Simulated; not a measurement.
HoCuSe₂

Input

```
crystal:
  lattice:
    - [4.0631284093, 0.0, 0.0]
    - [-2.0315642046, 3.5187724213, 0.0]
    - [0.0, 0.0, 6.38946321]
  atoms:
    - { symbol: Ho, position: [0.0, 0.0, 0.9879935], spin: 4.0 }
    - { symbol: Se, position: [0.6666666667, 0.3333333333, 0.25930579] }
    - { symbol: Se, position: [0.3333333333, 0.6666666667, 0.75243489] }
    - { symbol: Cu, position: [0.3333333333, 0.6666666667, 0.37226582], spin: 0.6 }
hamiltonian:
  xc: pbe
  pseudopotentials: { kind: paw }
magnetization:
  spin_polarized: true
kpoints:
  mp_grid: { grid: [8, 8, 4] }
scf:
  occupations: { method: fermi_dirac, width: 0.05 }
output:
  forces: true
  stress: true
  eigenvalues: true
  write_density: true
  write_potential: true
  elf: true
  volumetric_format: npy
```

Launched as:

```sh
dft run input.yaml --threads 2 --pin off --max-ram 5120MiB --backend cpu --events-out ev --progress --plain --runs-dir out
```

Below, planes, directions and counts refer to the conventional cell (a = 4.06 Å, b = 4.06 Å, c = 6.39 Å, α = 90.00°, β = 90.00°, γ = 120.00°).

Space group P3m1; a cell that goes back to a database of computed crystals (as listed there, or changed since), not necessarily the ambient phase; the SCF solution may not be the lowest one; no Hubbard U on the f states and no spin–orbit coupling; spin-polarised.

Theory: Kohn-Sham DFT of a periodic cell, PBE, built-in PAW.

In a PAW calculation such maps are meaningful between the atoms, not at the nuclei.

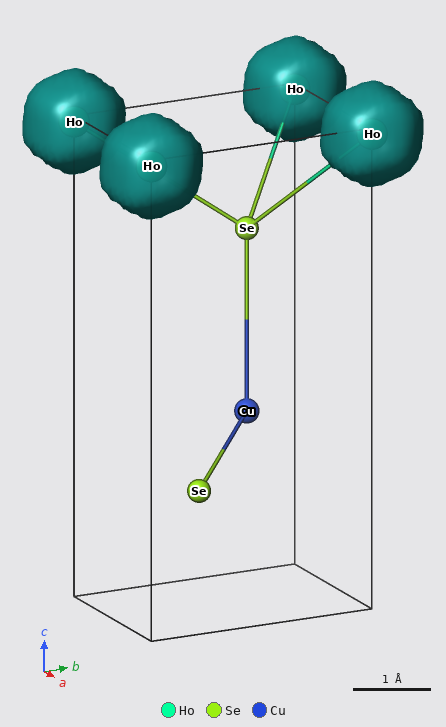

Figure 1. Isosurface of the spin density at +0.6 e/Å³ (teal), seen slightly off an axis. Sticks mark near contacts.

**Where is the spin, and how is it ordered?**

The largest spin moments sit on Ho: +3.7 μB in one cell of 4 atoms: parallel main moments, as the calculation's own cell holds one site of this kind. The cell of the calculation (4 atoms) carries 3.9 μB of net spin moment.

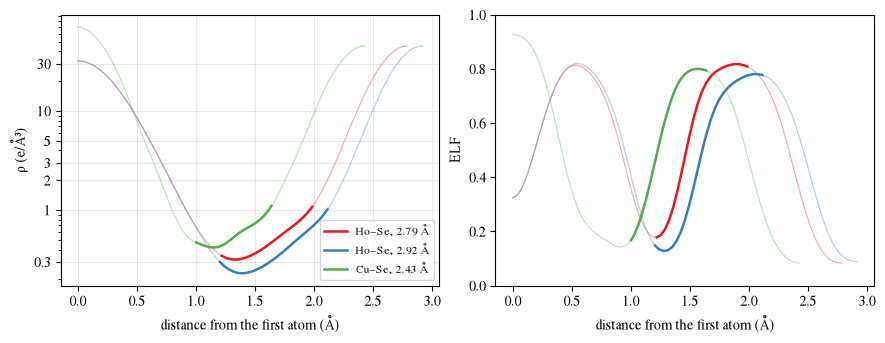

Figure 2. Valence pseudo-density and ELF along straight lines between neighbouring atoms. Thin, pale parts lie inside the atomic spheres.

**Compare the contacts.**

Ho–Se (2.79 Å): the density is about 0.32 e/Å³ at the midpoint; the ELF is about 0.35 at the midpoint.
Ho–Se (2.92 Å): the density is about 0.24 e/Å³ at the midpoint; the ELF is about 0.25 at the midpoint and 0.15 at its lowest between the atoms: no localised pair shows between them.
Cu–Se (2.43 Å): the density is about 0.43 e/Å³ at the midpoint; the ELF is about 0.50 at the midpoint.

The PBE single point behind this (4 atoms in its input) took 3.8 min of wall time on 2 threads of Arm Neoverse V2, with a peak memory of 1.1 GiB. The host was shared, and the program was a development build.
